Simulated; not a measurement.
One cell, run at 5 values of the smearing width.
System: Ti$_{3}$AlC (Pm-3m, 5 atoms in the cell).
Method: DFT PBE, scalar-relativistic, plane waves, PAW; cutoff 420 eV, 4×4×4 k-mesh, Gaussian smearing.
ΔE is the free energy less its value at the smallest setting, 0.01 eV.
Dashed lines or grey bands mark the tolerance: 1 meV/atom and 0.1 GPa.
On logarithmic panels, open markers lie below the reference value and filled ones above.
Values: 0.4 eV, 0.2 eV, 0.1 eV, 0.05 eV and 0.01 eV.

Q: How do the results converge (to 1 meV/atom and 0.1 GPa)?

A: The free energy is within 1 meV/atom of the smallest setting's value from 0.05 eV down. It is off by 26 meV/atom at 0.4 eV, 6.9 meV/atom at 0.2 eV and 1.4 meV/atom at 0.1 eV (always below it). The pressure is within 0.1 GPa of the smallest setting's value from 0.2 eV down. It is 1.45 GPa at 0.4 eV and 1.05 GPa at 0.01 eV. The free energy falls with the width because it holds the −TS term of the fractional occupations.

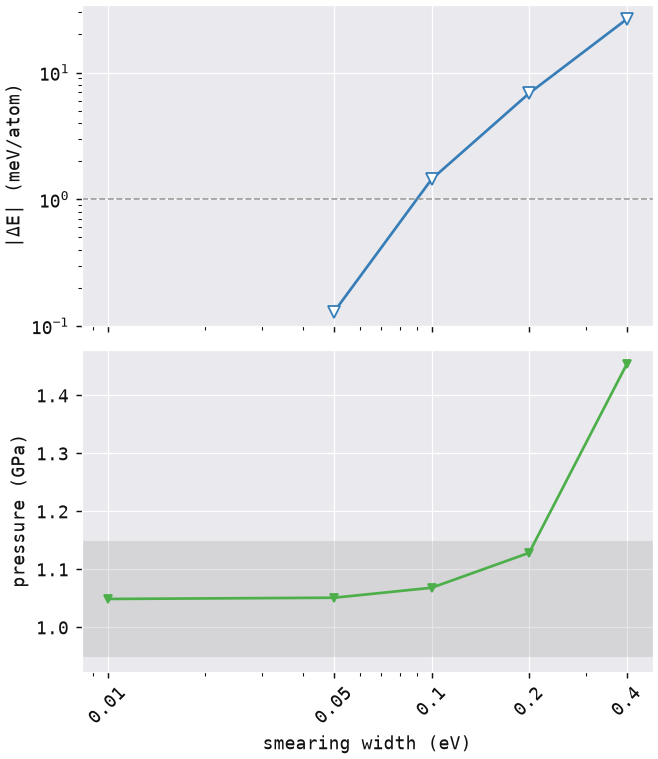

Cost: 5 timed runs behind this (PBE single point; inputs of 5 atoms) took 1.2 to 1.9 s of wall time each (median 1.3 s), on one thread of Arm Neoverse V1 or Intel Xeon at 2.7 GHz. The hosts were shared with other jobs. The program was a development build.
